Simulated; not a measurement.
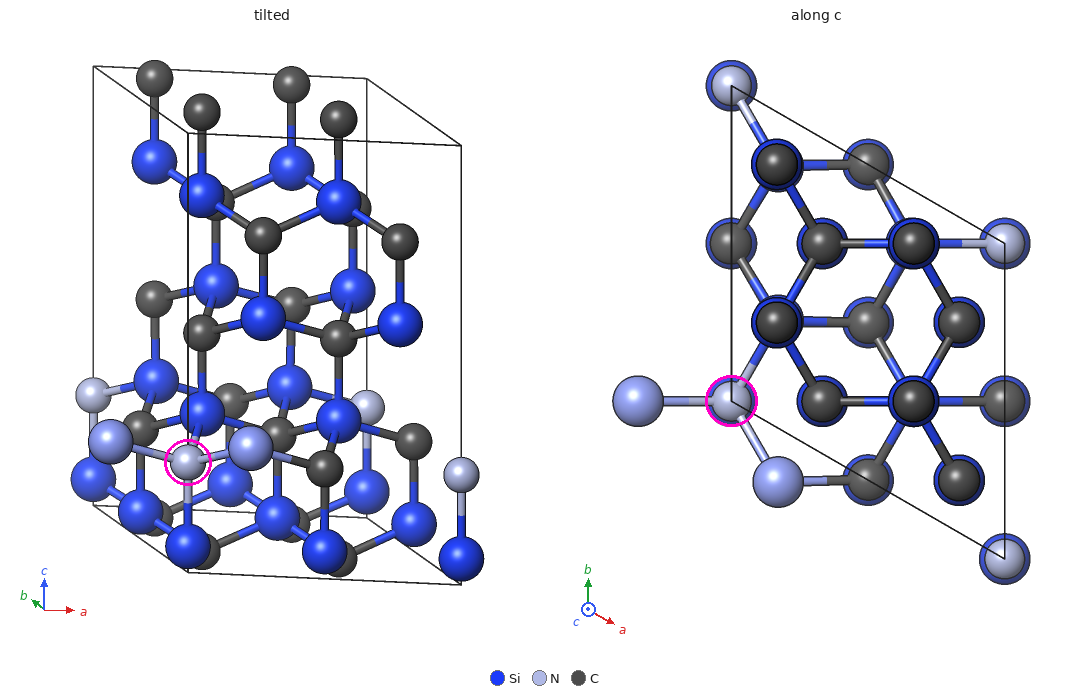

Structure drawing (ball-and-stick), viewed slightly off an axis and along the c axis. The edges of the simulation cell are marked. The neighbours of the ringed atom that lie outside the box are added in fainter colours.

Bond cut-offs: C–Si up to 2.17 Å, N–Si up to 2.11 Å (cut-off distances).

The composition is Si16C15N.

**Give the coordination environment of C.**

Each C has four Si in a tetrahedral arrangement.

**Look at the ringed atom: what is it and what does it bond to?**

It is the only nitrogen atom in the cell, bonded to four Si in a tetrahedral arrangement.

**What is the topology of the bonding, in broad terms?**

The bonds build a three-dimensional framework.

The starting point was a structure listed in the Materials Project, repeated into a supercell with a point defect put in. The atoms were relaxed in a fixed cell with the program, DFT PBE, scalar-relativistic, plane waves, PAW.

Timing: the PBE relaxation behind this (32 atoms in its input) took 91 s on 4 threads of Intel Xeon Platinum 8488C (Sapphire Rapids), with a peak memory of 1.4 GiB. The host was shared with other jobs. The program was a development build.
